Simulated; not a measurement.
Given this structure:

```
CELL_PARAMETERS angstrom
2.56995 0.00000 0.00000
-1.28497 2.22564 0.00000
0.00000 0.00000 5.00084
ATOMIC_POSITIONS crystal
Rh 0.66667 0.33333 0.75000
Rh 0.33333 0.66667 0.25000
```

Work out the structure from the coordinates.

The element is rhodium. Space group: P6_3/mmc (No. 194). Lattice: primitive hexagonal. It belongs to the family called hexagonal close-packed (Mg type). The cell holds two atoms. Neighbours within bonding distance: Rh 6. Some metal-metal contacts may not be counted.

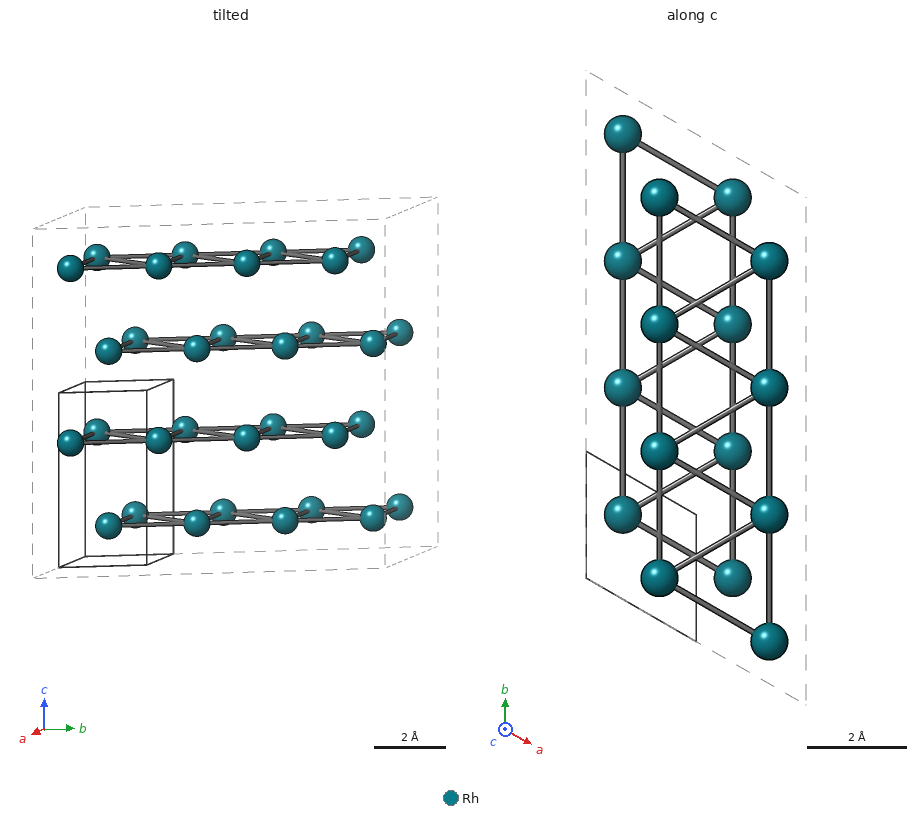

The figure gives a ball-and-stick picture of the atoms, viewed slightly off an axis and along the c axis. The structure is repeated 2×4×2 times; solid lines mark one conventional unit cell. Colours: rhodium blue.

Its origin is a structure listed in the Materials Project. The cell was then strained or its atoms displaced on purpose. An electronic-structure calculation with the program was run on it.

Time and hardware: a run of the r2SCAN single point behind this (2 atoms in its input) took 24 s (wall time) on one thread of Intel Xeon Platinum 8259CL (Skylake/Cascade Lake), with a peak memory of 0.63 GiB. The host was shared with other jobs. The program was a development build.
